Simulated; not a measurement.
GaSb: several calculations on one system

Part 1: Relaxation

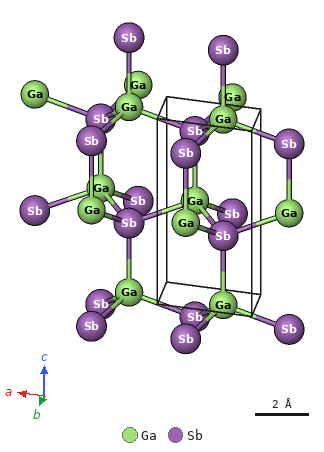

This is the input geometry for a relaxation of solid GaSb (set up in P6_3mc). A ball-and-stick model of the cell of the calculation, repeated 2 × 1 × 1 with one cell outlined, seen from a free direction.

The calculation used an electronic-structure code, DFT PBEsol, scalar-relativistic, plane waves, PAW; settings changed.

Input
```yaml
crystal:
  lattice:
    - [4.3205190237, 0.0, 0.0]
    - [-2.1602595118, 3.741679232, 0.0]
    - [0.0, 0.0, 7.13296547]
  atoms:
    - { symbol: Ga, position: [0.66666667, 0.33333333, 0.50068308] }
    - { symbol: Ga, position: [0.33333333, 0.66666667, 0.00068308] }
    - { symbol: Sb, position: [0.66666667, 0.33333333, 0.87421692] }
    - { symbol: Sb, position: [0.33333333, 0.66666667, 0.37421692] }
basis:
  ecutwfc: 420
kpoints:
  mp_grid: { grid: [12, 12, 6], shift: [0.5, 0.5, 0.5] }
hamiltonian:
  xc: pbesol
scf:
  occupations: { method: methfessel_paxton, width: 0.1 }
output:
  forces: true
  eigenvalues: true
  stress: true
relax:
  adjacent_minimum: "off"
  f_tol: 0.005
  max_steps: 80
  cell: { stress_tol: 0.05 }
```

Run as
```bash
dft run input.yaml --threads 1 --pin off --max-ram 2560MiB --backend cpu --events-out ev --progress --plain --runs-dir out
```

### Predict the outcome.

The atoms keep their places relative to the cell (all moves are under 0.005 Å). Cell: a = b 4.321 → 4.305 Å (−0.4 %), c 7.133 → 7.099 Å (−0.5 %). Volume −1.2 %. Near-neighbour distances that change, for instance: Ga1–Sb4 2.653 → 2.642 Å, Ga1–Sb3 2.664 → 2.655 Å. The space group stays P6_3mc (No. 186). After 2 accepted moves (3 points after the start) the energy has fallen by 0.6 meV per atom. The largest force component goes from 0.021 to 0.00091 eV/Å. Pressure: −0.59 GPa at the start and 0.01 GPa at the end. The SCF was repeated once at an unchanged geometry on a basis and grid sized afresh for the cell, which shifted the energy by 0.1 meV per atom at most. The run took 2.9 min on 1 thread of Intel(R) Xeon(R) Platinum 8259CL CPU @ 2.50GHz (Skylake/Cascade Lake) (shared host), peak memory 0.69 GiB.

Step by step:

```csv
step,"E − E(0), meV/atom","largest force component, eV/Å","pressure, GPa","volume, Å³/atom",note
0,0.00,0.0212,-0.59,28.828,
1,-0.60,0.0221,0.27,28.346,
2,-0.72,0.0009,0.01,28.488,
3,-0.65,0.0009,0.01,28.488,"same geometry, new basis"
```

Part 2: Relaxation

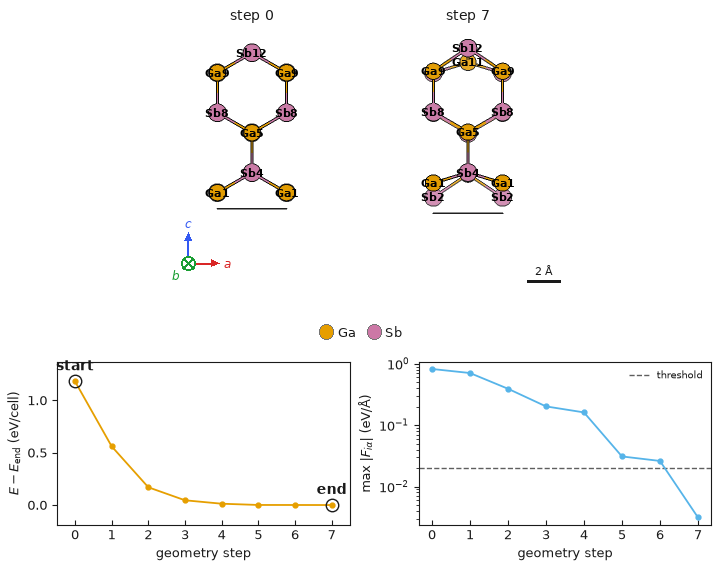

First and last geometry of a relaxation of a slab of composition GaSb (cut from the P6_3mc phase), with the history of the run. The picture is a ball-and-stick view of the cell of the calculation, outlined in the plane, without the vacuum, seen along the b axis.

Case: (1 0 0) slab, atoms relaxed. The slab is the (1 0 0) face of GaSb.

All numbers below come from DFT PBEsol, scalar-relativistic, plane waves, PAW. Set-up: plane-wave cutoff 420 eV; k-point mesh 8 × 5 × 1; occupations gaussian; smearing width 0.1 eV; no spin polarisation; dipole correction; atoms relaxed in a fixed cell; force threshold 0.02 eV/Å; at most 60 steps.

Did the run converge, and what did it change?

Answer. It converged. The largest moves relative to the layer's centre, 0.69 Å, are those of Ga atoms. By element the largest moves are Ga 0.69 Å, Sb 0.31 Å. The cell doesn't change. Among the contacts that change: Ga–Sb 2.655 → 2.570 Å, Ga–Sb 2.655 → 2.725 Å, Ga–Sb 2.642 → 2.687 Å, Ga–Sb 2.642 → 2.660 Å. Among the angles between lasting bonds that change: Ga–Sb–Ga 109.8° → 91.5°, Ga–Sb–Ga 109.1° → 92.9°, Sb–Ga–Sb 109.8° → 124.9°. After 7 geometry steps the energy has fallen by 1.182 eV per cell of the calculation. The largest force component goes from 0.82 to 0.0031 eV/Å. The run took 17 min on 1 thread of Intel(R) Xeon(R) Platinum 8259CL CPU @ 2.50GHz (Skylake/Cascade Lake), with other jobs on the host, peak memory 1.4 GiB.

| step | E − E(0), meV/atom | largest force component, eV/Å |
| --- | --- | --- |
| 0 | 0.00 | 0.8209 |
| 1 | -51.76 | 0.7054 |
| 2 | -84.37 | 0.3913 |
| 3 | -94.70 | 0.2018 |
| 4 | -97.44 | 0.1611 |
| 5 | -98.44 | 0.0309 |
| 6 | -98.45 | 0.0261 |
| 7 | -98.50 | 0.0031 |

Part 3: A change

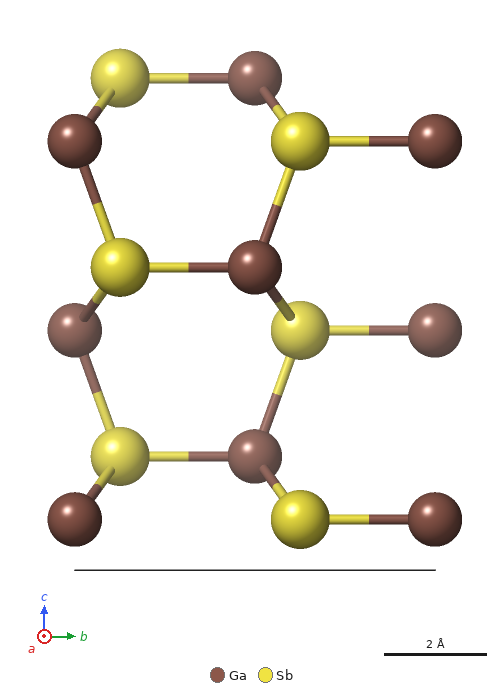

The starting point is a (1 0 0) slab of GaSb as cut from the relaxed bulk. A ball-and-stick model of the cell of the calculation, outlined in the plane, without the vacuum, seen along the a axis.

The calculation used DFT PBEsol, scalar-relativistic, plane waves, PAW. (plane-wave cutoff 420 eV; occupations gaussian; smearing width 0.1 eV; no spin polarisation) The k-mesh is chosen for each cell (8×5×9, 8×5×1).

Change: The atoms of the slab are relaxed at the bulk's in-plane cell.

> Predict the response.

The surface energy (mean of the two faces) falls from 0.78 to 0.46 J/m². The top spacing, between the GaSb and GaSb planes, goes from 1.24 to 1.05 Å (−15.7 %), the bottom one (GaSb to GaSb) from 1.24 to 1.05 Å (−15.7 %). The top plane rumples by 0.89 Å. The cell doesn't change. The largest moves relative to the layer's centre, 0.69 Å, are those of Ga atoms. By element the largest moves are Ga 0.69 Å, Sb 0.31 Å. Some distances before and after: Ga–Sb 2.655 → 2.570 to 2.725 Å, Ga–Sb 2.642 → 2.630 to 2.687 Å.

Drawn alike, the variant:

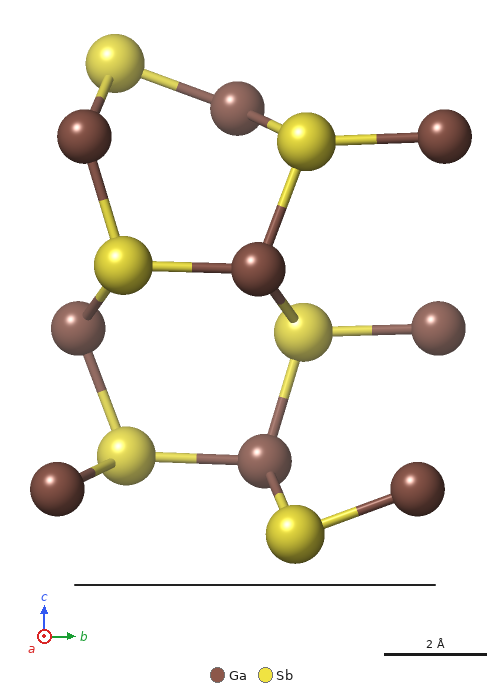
